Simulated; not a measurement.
A series of calculations on Sb2Os

## 1. Relaxation

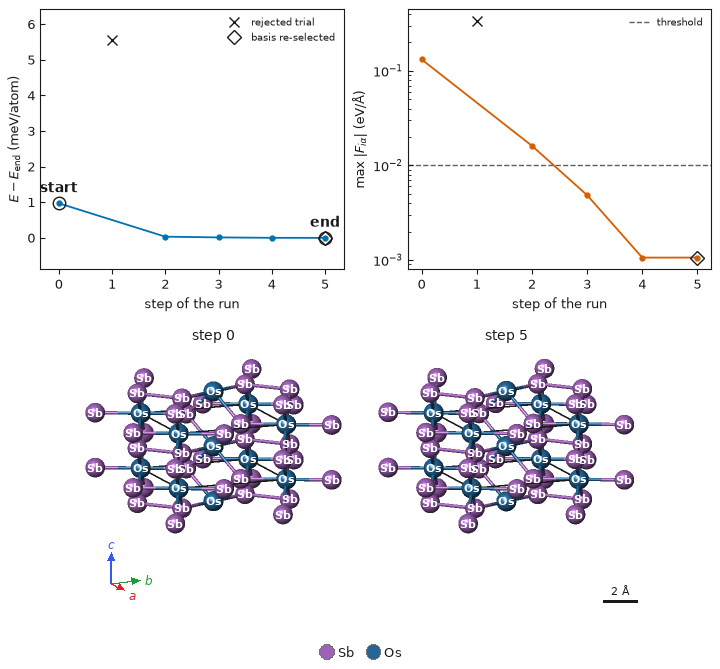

First and last geometry of a relaxation of solid Sb$_{2}$Os (set up in Pnnm), with the history of the run. Style: ball-and-stick. Shown: the cell of the calculation, slightly off an axis.

Case: volume × 1.10, shape and atoms relaxed.

These are results of an electronic-structure code, DFT LDA, scalar-relativistic, plane waves, PAW, not measurements. (plane-wave cutoff 420 eV; k-point mesh 6 × 6 × 12; occupations gaussian; smearing width 0.02 eV; no spin polarisation; cell relaxed at fixed volume; force threshold 0.01 eV/Å; at most 30 steps)

Question: Read the history and describe the run.

Answer: It converged. After 3 accepted moves (5 points after the start) the energy has fallen by 1.0 meV per atom. Largest force component: 0.13 eV/Å at the start, 0.0011 eV/Å at the end. Pressure: −11.33 GPa at the start and −10.96 GPa at the end. The line search rejected the trial step at point 1 of the run, counted from 0. At 1 point the geometry stayed and the basis and grid were re-selected for the new cell (energy shift of less than 0.05 meV per atom at most each time). The largest moves relative to the cell, 0.012 Å, are those of Sb atoms. Os stays in place. The drawn cell changes at constant volume: a 6.081 → 6.058 Å (−0.4 %), b 6.836 → 6.824 Å (−0.2 %), c 3.319 → 3.338 Å (+0.6 %). Near-neighbour distances that change, for instance: Sb–Sb 2.965 → 2.975 Å, Os–Sb 2.718 → 2.709 Å. The space group stays Pnnm (No. 58).

```
step  E − E(0), meV/atom  largest force component, eV/Å  pressure, GPa                      note
   0                0.00                         0.1323         -11.33                          
   1                4.58                         0.3404         -10.00                  rejected
   2               -0.94                         0.0161         -10.94                          
   3               -0.96                         0.0049         -10.95                          
   4               -0.97                         0.0011         -10.96                          
   5               -0.97                         0.0011         -10.96  same geometry, new basis
```

## 2. Relaxation

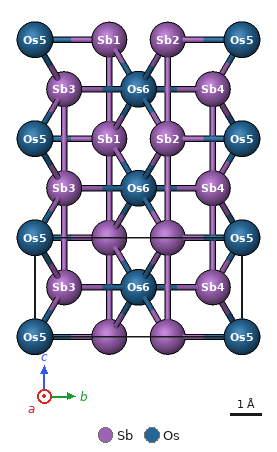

Starting structure of a crystal of Sb$_{2}$Os (set up in Pnnm). Style: ball-and-stick. Shown: the cell of the calculation, repeated 1 × 1 × 3 with one cell outlined, along the a axis.

Computed with DFT LDA, scalar-relativistic, plane waves, PAW.

The input:
```yaml
crystal:
  lattice:
    - [5.9381, 0.0, 0.0]
    - [0.0, 6.6961, 0.0]
    - [0.0, 0.0, 3.2044]
  atoms:
    - { symbol: Sb, position: [0.18045, 0.35889, 0.0] }
    - { symbol: Sb, position: [0.81955, 0.64111, 0.0] }
    - { symbol: Sb, position: [0.68045, 0.14111, 0.5] }
    - { symbol: Sb, position: [0.31955, 0.85889, 0.5] }
    - { symbol: Os, position: [0.0, 0.0, 0.0] }
    - { symbol: Os, position: [0.5, 0.5, 0.5] }
basis:
  ecutwfc: 420
kpoints:
  mp_grid: { grid: [6, 6, 12] }
hamiltonian:
  xc: lda
scf:
  occupations: { method: gaussian, width: 0.02 }
output:
  forces: true
  stress: true
  eigenvalues: true
relax:
  adjacent_minimum: "off"
  f_tol: 0.005
  max_steps: 80
  cell: { stress_tol: 0.05 }
```

Run as
```bash
dft run input.yaml --threads 1 --pin off --max-ram 2560MiB --backend cpu --events-out ev --progress --plain --runs-dir out
```

Predict the outcome.

Over 4 accepted moves (7 points after the start) the energy falls by 3.1 meV per atom. Largest force component: 0.12 eV/Å at the start, 0.0012 eV/Å at the end. Pressure: −2.42 GPa at the start and 0.00 GPa at the end. The line search rejected the trial steps at points 1, 3 of the run, counted from 0. At 1 point the geometry stayed and the basis and grid were re-selected for the new cell (energy shift of 0.1 meV per atom at most each time). The largest moves relative to the cell, 0.008 Å, are those of Sb1, Sb2, Sb3 and Sb4. Sb3 goes along [1 2 0]. Os stays in place. The drawn cell changes as follows: a 5.938 → 5.918 Å (−0.3 %), b 6.696 → 6.649 Å (−0.7 %), c 3.204 → 3.188 Å (−0.5 %); the volume changes by −1.6 %. Some distances before and after: Sb1–Os5 2.631 → 2.609 Å, Sb1–Sb1 3.204 → 3.188 Å, Sb1–Os6 2.657 → 2.645 Å. The space group stays Pnnm (No. 58). Cost: 91 s on 1 thread of AMD EPYC 9R45 96-Core Processor (Zen 5) (shared host), peak memory 0.84 GiB.

Step by step:

```tsv
step	E − E(0), meV/atom	largest force component, eV/Å	pressure, GPa	volume, Å³/atom	note
0	0.00	0.1233	-2.42	21.236	
1	11.44	0.2677	5.95	20.190	rejected
2	-3.04	0.0268	-0.16	20.943	
3	-2.60	0.0445	0.38	20.829	rejected
4	-3.17	0.0389	0.06	20.889	
5	-3.21	0.0015	0.00	20.905	
6	-3.21	0.0012	0.00	20.905	
7	-3.09	0.0012	0.00	20.905	same geometry, new basis
```

## 3. A change

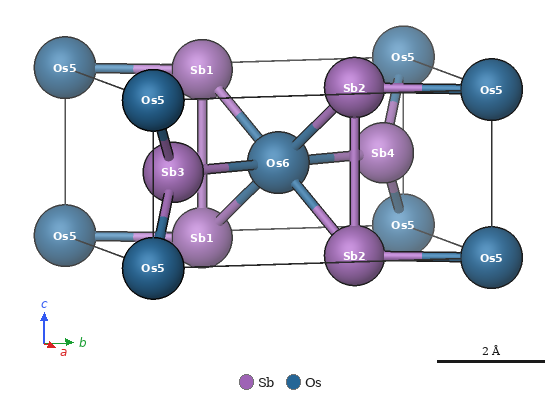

Reference structure: crystalline Sb2Os (set up in Pnnm). Style: ball-and-stick. Shown: the cell of the calculation, slightly off an axis.

The calculation used an electronic-structure code, DFT LDA, scalar-relativistic, plane waves, PAW. (plane-wave cutoff 420 eV; k-point mesh 6 × 6 × 12; occupations gaussian; smearing width 0.02 eV; no spin polarisation)

Change: The volume is changed by +3.0 %. The cell's shape and the atoms are relaxed at that volume.

Question: Predict the response.

Answer: It costs 8.1 meV per atom. The pressure goes from 0.0 to −4.0 GPa. Cell: a 5.918 → 5.964 Å (+0.8 %), b 6.649 → 6.701 Å (+0.8 %), c 3.188 → 3.233 Å (+1.4 %). Volume +3.0 %. The largest moves relative to the cell, 0.009 Å, are those of Sb1, Sb2, Sb3 and Sb4. Sb2 goes along −a. Os stays in place. Some distances before and after: Sb–Sb 3.188 → 3.233 Å, Sb–Sb 2.859 → 2.894 Å, Os–Sb 2.609 → 2.634 Å, Os–Sb 2.645 → 2.665 Å. The space group stays Pnnm (No. 58).

The changed structure in the same view:

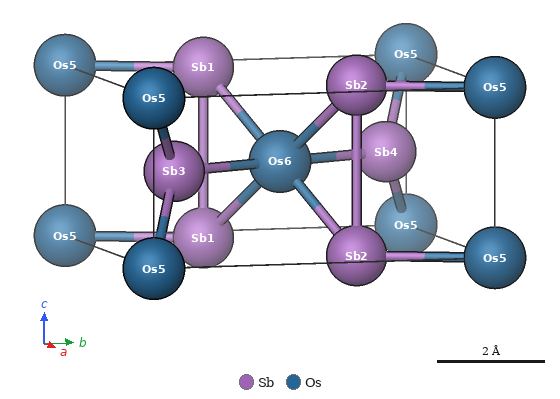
